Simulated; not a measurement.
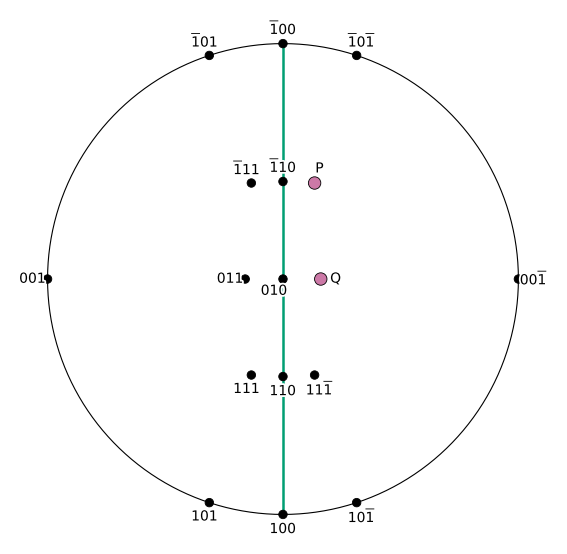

Crystal: Ta2Se, the end point of a relaxation with the program, DFT r2SCAN, scalar-relativistic, plane waves, PAW. Stereographic projection of plane normals (upper hemisphere) centred on (0 1 0). Geometry calculated from the standardised cell; symmetry tolerance 0.002 Å.

a = 3.377 Å, b = 3.377 Å, c = 10.252 Å, α = 90.00°, β = 90.00°, γ = 90.00°.

### Index the poles marked P, Q.

P is (−1 1 −1), 46.5° from the centre; Q is (0 1 −1), 18.2° from the centre.

### Which zone does the coloured great circle trace?

The zone [0 0 1]: its poles satisfy l = 0.

### What is the angle between the normals of (0 1 1) and (−1 1 −1), and what are their d_hkl = 1/|g|?

54.3°; d = 3.208 Å and 2.326 Å.

A run of the r2SCAN cell relaxation behind this (6 atoms in its input) took 2.4 min on 2 threads of Intel Xeon Platinum 8488C (Sapphire Rapids), with a peak memory of 0.97 GiB. The host was shared with other jobs. The program was a development build.
